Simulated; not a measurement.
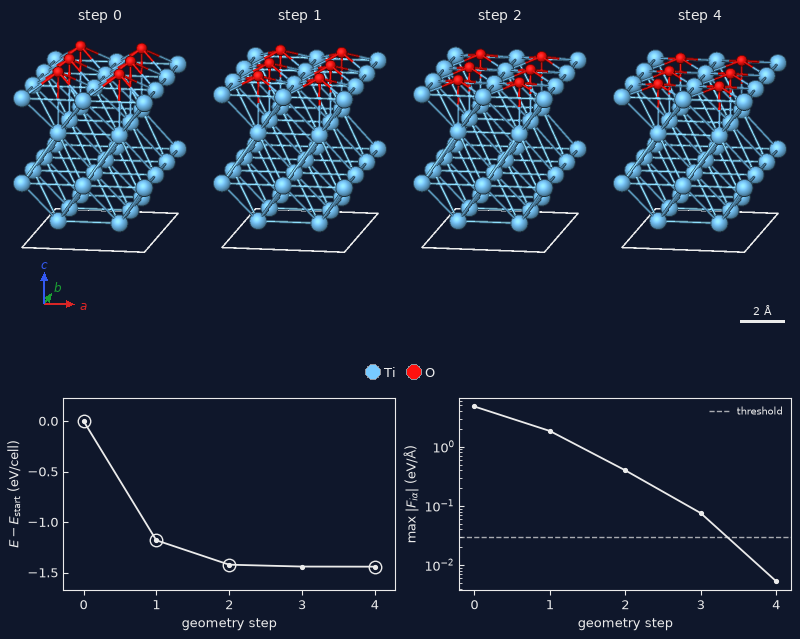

Frames of a constrained relaxation of a slab of composition Ti4O (cut from the Fm-3m phase), marked on the history of the run. A ball-and-stick model of the 2 × 3 repeat of the cell, outlined in the plane, without the vacuum, seen slightly off an axis.

Case: O put over a Ti atom of a lower plane. The slab is the (1 0 0) face of Ti with O on it. 2 atoms are held fixed.

Method: DFT PBEsol, scalar-relativistic, plane waves, PAW.

The input:
```yaml
crystal:
  lattice:
    - [2.8679135958, 0.0, 0.0]
    - [0.0, 2.8679135958, 0.0]
    - [0.0, 0.0, 25.0837634544]
  atoms:
    - { symbol: Ti, position: [0.5, 0.5, 0.3388646212] }
    - { symbol: Ti, position: [0.0, 0.0, 0.4197105897] }
    - { symbol: Ti, position: [0.5, 0.5, 0.5045747292] }
    - { symbol: Ti, position: [0.0, 0.0, 0.579220464] }
    - { symbol: O, position: [0.5, 0.5, 0.61908689] }
basis:
  ecutwfc: 420
kpoints:
  mp_grid: { grid: [10, 10, 1] }
hamiltonian:
  xc: pbesol
scf:
  occupations: { method: gaussian, width: 0.1 }
output:
  forces: true
  eigenvalues: true
  write_density: true
  write_potential: true
  elf: true
  volumetric_format: npy
relax:
  adjacent_minimum: "off"
  f_tol: 0.03
  max_steps: 70
  constraints: [{ sites: [0, 1] }]
efield:
  axis: 3
  dipole_correction: true
  ramp_width: 0.04
```

Run as
```bash
dft run input.yaml --threads 1 --pin off --max-ram 2560MiB --backend cpu --events-out ev --progress --plain --runs-dir out
```

Describe the path.

Answer. After 4 geometry steps the energy has fallen by 1.441 eV per cell of the calculation. Largest force component left free by the constraints: 4.8 eV/Å at the start, 0.0053 eV/Å at the end. O5 moves most: 0.57 Å along the normal (−c). Largest moves by element: O 0.57 Å, Ti 0.06 Å. The lattice vectors keep their values. Among the contacts that change: Ti3–O5 2.872 → 2.332 Å, Ti4–O5 2.261 → 2.061 Å, Ti3–Ti4 2.760 → 2.825 Å, Ti2–Ti3 2.940 → 2.916 Å. Bond angles that change, for instance: Ti4–O5–Ti4 127.5° → 159.6°, Ti4–O5–Ti4 78.7° → 88.2°. From step 0 to 1: O5 moves most (0.19 Å), energy −1.180 eV per cell of the calculation. From step 1 to 2: O5 moves most (0.19 Å), energy −0.241 eV per cell of the calculation. From step 2 to 4: O5 moves most (0.18 Å), energy −19.7 meV per cell of the calculation.

```
step  E − E(0), meV/atom  largest force component, eV/Å
   0                0.00                         4.7941
   1             -236.07                         1.8484
   2             -284.33                         0.3992
   3             -288.05                         0.0756
   4             -288.28                         0.0053
```

Limits of the set-up: the periodic images lie only 2.9 Å apart, so the values are limited by the cell's size.

Run time: the PBEsol relaxation behind this (5 atoms in its input) took 1.7 min on one thread of Intel Xeon Platinum 8375C (Ice Lake), with a peak memory of 0.51 GiB. The host was shared, so the time is rough. The program was a development build.
